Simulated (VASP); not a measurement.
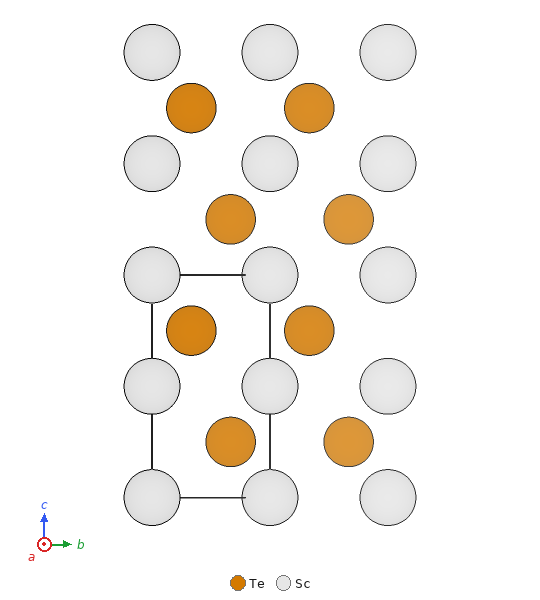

Projection along an edge of the hexagonal mesh, stacking direction c upwards. Every atom sits on one of the three columns of the mesh; call them A, B, C in the order in which they first turn up. The sequence starts with the first layer at or above the cell's origin.

System ScTe; source of the atomic positions: an entry of the Crystallography Open Database, as set up for an electronic-structure calculation.

Read off the stacking sequence over one period.

Answer. Sc(A) – Te(B) – Sc(A) – Te(C) (four layers in 6.74 Å).

How are the Te layers alone stacked?

Answer. Te layers alone: BC, the hexagonal close-packed type.

Which positions between or in the Te layers do the other atoms fill?

Answer. Sc: two octahedral sites in each hexagonal cell.

Heights of the layers:

```csv
layer,atoms (column),height (Å),to next (Å)
1,Sc(A),0.00,1.68
2,Te(B),1.68,1.68
3,Sc(A),3.37,1.68
4,Te(C),5.05,1.68
```

The PBE single point behind this (4 atoms in its input) took 58 s of wall time on one MPI rank of AMD EPYC 9R45 (Zen 5). Launch command: `mpirun -np 1 vasp_std > vasp.out`. The host was shared with other jobs, which can slow a run.
